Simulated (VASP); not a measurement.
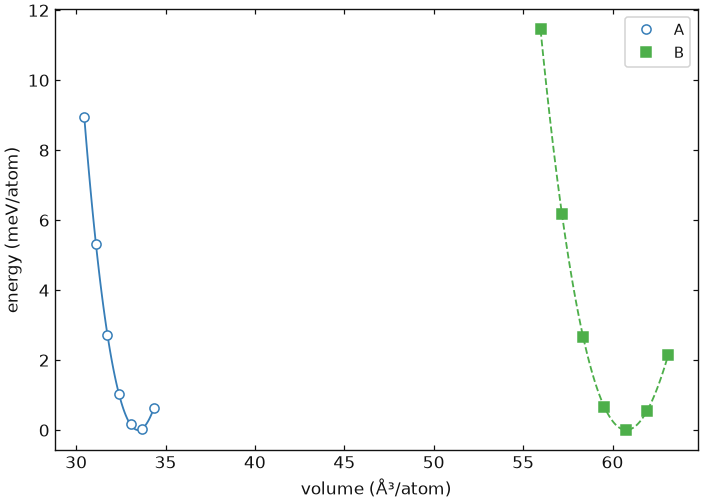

The figure compares two calculations of the energy against volume, each curve from its own zero. The first is for CsH, space group Fm-3m (No. 225).

The cell holds 2 atoms.

Calculation (VASP 6.6.1): plane-wave DFT, no spin polarisation; energies at scaled volumes of the given cell, shape and fractions fixed, counted from the fit's minimum, third-order Birch-Murnaghan fit. Level: PBE.

- k mesh: 7×7×7
- occupations: Fermi–Dirac
- smearing width: 0.05 eV
- potentials: VASP PAW PBE potentials, recommended
- wave cutoff: 520 eV

In the second, H is replaced by I on all its sites, which gives CsI in the same structure. The second calculation uses k mesh 6×6×6.

Q: Which of A and B is the second calculation, and what did the change do?

A: B. The equilibrium volume rises from 33.47 to 60.77 Å³/atom (+82 %) and the bulk modulus falls from 9.1 to 8.2 GPa (−10 %).

V0 and the bulk modulus come from third-order Birch–Murnaghan fits.

Wall time of the runs with 2 atoms in the input: PBE equation of state (14 runs), 27 s to 4.7 min each; PBE single point (2 runs), 36 to 45 s each. They ran on one MPI rank of AMD EPYC 7R43 (Zen 3) or Intel Xeon Platinum 8488C (Sapphire Rapids). Each time covers all that its run computed. The hosts were shared with other jobs.
